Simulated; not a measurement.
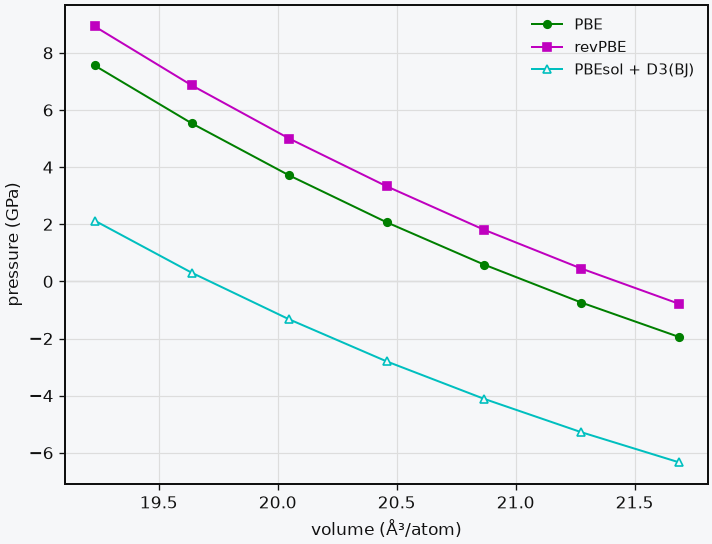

The figure shows the pressure against volume, with one curve for each functional, for P (space group Cmce).

Calculation: plane-wave DFT, no spin polarisation; energies at scaled volumes of the given cell, shape and fractions fixed, counted from the fit's minimum, third-order Birch-Murnaghan fit. All runs: no spin polarisation.

k mesh 8×8×6; occupations Fermi–Dirac; smearing width 0.05 eV.

Settings that differ: PBE: density cutoff 2390 eV, wave cutoff 599 eV, potentials PseudoDojo stringent; revPBE: density cutoff 1680 eV, wave cutoff 420 eV, potentials built-in PAW; PBEsol + D3(BJ): density cutoff 1680 eV, wave cutoff 420 eV, potentials built-in PAW.

### Order the curves by fitted equilibrium volume, smallest first.

PBEsol + D3(BJ) 19.712, PBE 21.044, revPBE 21.421 Å³/atom.

### Order the curves by fitted bulk modulus, smallest first.

revPBE 65.4, PBE 69.0, PBEsol + D3(BJ) 81.7 GPa.

### For PBE: how does the pressure vary with volume?

It falls from 7.56 GPa at volume 19.23 Å³/atom to −1.94 GPa at 21.69 Å³/atom, and changes sign near 21.05 Å³/atom.

### For revPBE: what does the pressure do across the range?

It falls from 8.93 GPa at volume 19.23 Å³/atom to −0.78 GPa at 21.69 Å³/atom, and changes sign near 21.43 Å³/atom.

### For PBEsol + D3(BJ): read off the course of the pressure.

It falls from 2.13 GPa at volume 19.23 Å³/atom to −6.33 GPa at 21.69 Å³/atom, and changes sign near 19.71 Å³/atom.

Note: the functional was run on potentials made for another functional (revPBE); the atomic fractions, and in a volume scan the shape, are frozen while scaling, which makes layered, chain and framework solids too stiff.

Wall time of the runs with 4 atoms in the input: revPBE single point (7 runs), 9.4 to 14 s each; PBEsol+D3(BJ) single point (7 runs), 11 to 17 s each; PBE single point (7 runs), 13 to 18 s each; revPBE equation of state, 75 s; PBEsol+D3(BJ) equation of state, 90 s; PBE equation of state, 1.8 min. They ran on 2 threads of Intel Xeon at 2.5 GHz (Skylake/Cascade Lake). This isn't a like-for-like benchmark. The hosts were shared with other jobs. The program was a development build.
